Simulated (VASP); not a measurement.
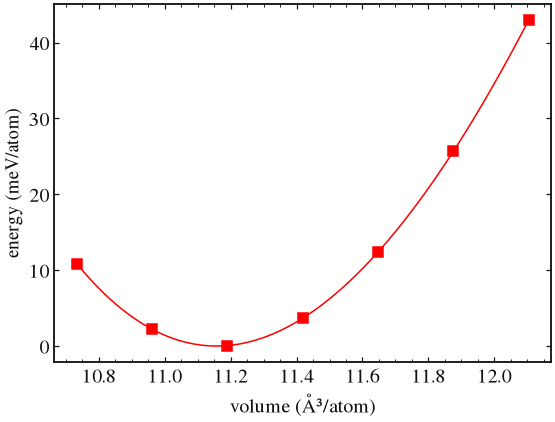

Plotted: energy against volume for SiNi, space group P2_13 (No. 198).

Structure:
```
CELL_PARAMETERS angstrom
4.50369 0.00000 0.00000
0.00000 4.50369 0.00000
0.00000 0.00000 4.50369
ATOMIC_POSITIONS crystal
Ni 0.14950 0.14950 0.14950
Ni 0.64950 0.35050 0.85050
Ni 0.85050 0.64950 0.35050
Ni 0.35050 0.85050 0.64950
Si 0.84683 0.84683 0.84683
Si 0.34683 0.65317 0.15317
Si 0.15317 0.34683 0.65317
Si 0.65317 0.15317 0.34683
```

Computed with VASP 6.6.1: plane-wave DFT, collinear spins; energies at scaled volumes of the given cell, shape and fractions fixed, counted from the fit's minimum, third-order Birch-Murnaghan fit. Level: PBEsol, collinear spin.

k mesh 6×6×6; occupations Fermi–Dirac; smearing width 0.05 eV; potentials VASP PAW PBE potentials, recommended; wave cutoff 520 eV.

From this curve and the settings, what does the calculation give for the pressure at the same points?

The pressure falls from 8.46 GPa at volume 10.73 Å³/atom to −13.43 GPa at 12.10 Å³/atom, and changes sign near 11.16 Å³/atom.

```json
{"volume (Å³/atom)": "10.73", "pressure (GPa)": "8.46"}
{"volume (Å³/atom)": "10.96", "pressure (GPa)": "3.65"}
{"volume (Å³/atom)": "11.19", "pressure (GPa)": "-0.61"}
{"volume (Å³/atom)": "11.42", "pressure (GPa)": "-4.42"}
{"volume (Å³/atom)": "11.65", "pressure (GPa)": "-7.79"}
{"volume (Å³/atom)": "11.88", "pressure (GPa)": "-10.79"}
{"volume (Å³/atom)": "12.10", "pressure (GPa)": "-13.43"}
```

Limits of the calculation: the atomic fractions, and in a volume scan the shape, are frozen while scaling, which makes layered, chain and framework solids too stiff.

Wall times with 8 atoms in the input: PBEsol equation of state (7 runs), 44 s to 5.5 min each; PBEsol single point, 51 s. They ran on 2 MPI ranks of Intel Xeon 6975P-C (Granite Rapids). Launch command: `mpirun -np 2 vasp_std > vasp.out`. The times give a sense of scale, and aren't a controlled comparison. The hosts were shared with other jobs, which can slow a run.
